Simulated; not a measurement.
Start from this file.

```
Ta Si
1.0
     4.54097    0.00000    0.00000
    -2.27048    3.93259    0.00000
     0.00000    0.00000    6.39089
Ta Si
3 6
Direct
  0.50000 0.00000 0.00000
  0.50000 0.50000 0.66667
  0.00000 0.50000 0.33333
  0.15827 0.31655 0.00000
  0.84173 0.15827 0.66667
  0.68345 0.84173 0.33333
  0.84173 0.68345 0.00000
  0.15827 0.84173 0.66667
  0.31655 0.15827 0.33333
```

**Summarise the structure in words.**

Its composition is TaSi2. It is primitive hexagonal, space group P6_422 (No. 181). Atoms per cell: 9 (3 Ta, 6 Si). Taking every contact within bonding distance, one finds Ta 14 and Si 8.

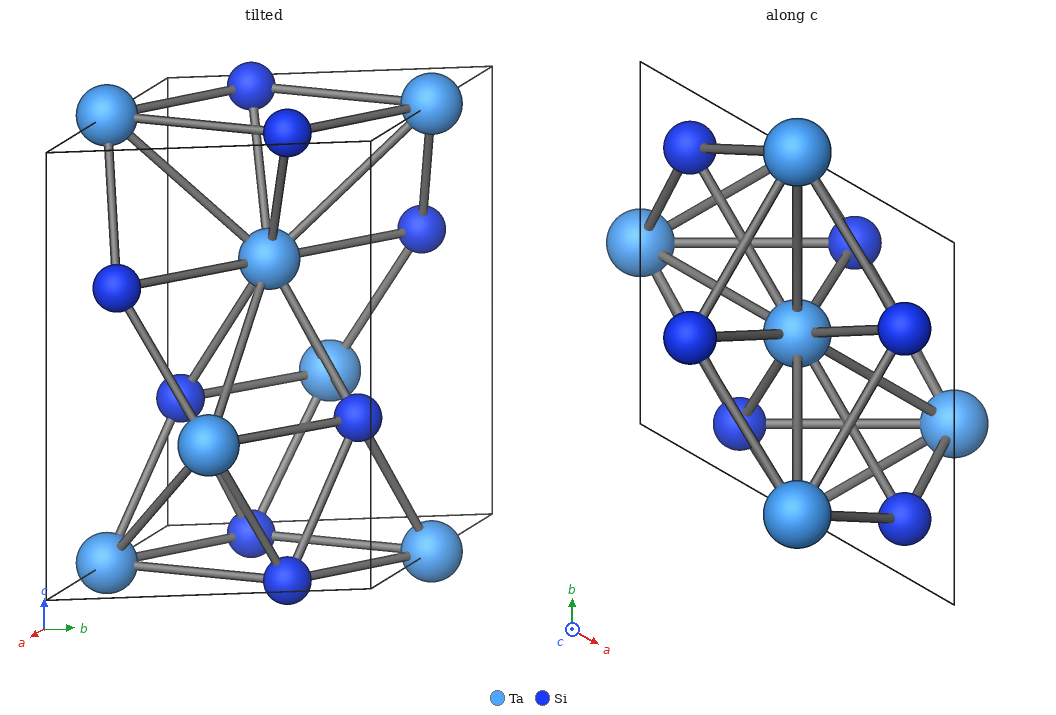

Drawn in the ball-and-stick manner and seen slightly off an axis and along the c axis. The wireframe shows the conventional unit cell.

The structure was taken from a structure as deposited in the Crystallography Open Database. The cell was then strained or its atoms displaced on purpose. A calculation with the program used it as input.

At this level of theory the run's own cell isn't at rest (compressed, at 32 GPa), so its distances can differ from those at equilibrium, the more so the softer the solid.

The r2SCAN single point behind this (9 atoms in its input) took 27 s of wall time on 2 threads of Intel Xeon Platinum 8259CL (Skylake/Cascade Lake), with a peak memory of 0.81 GiB. The command was `dft run input.yaml --threads 2 --pin off --max-ram 5120MiB --backend cpu --events-out ev --progress --plain --runs-dir out`. The host was shared, and the program was a development build.
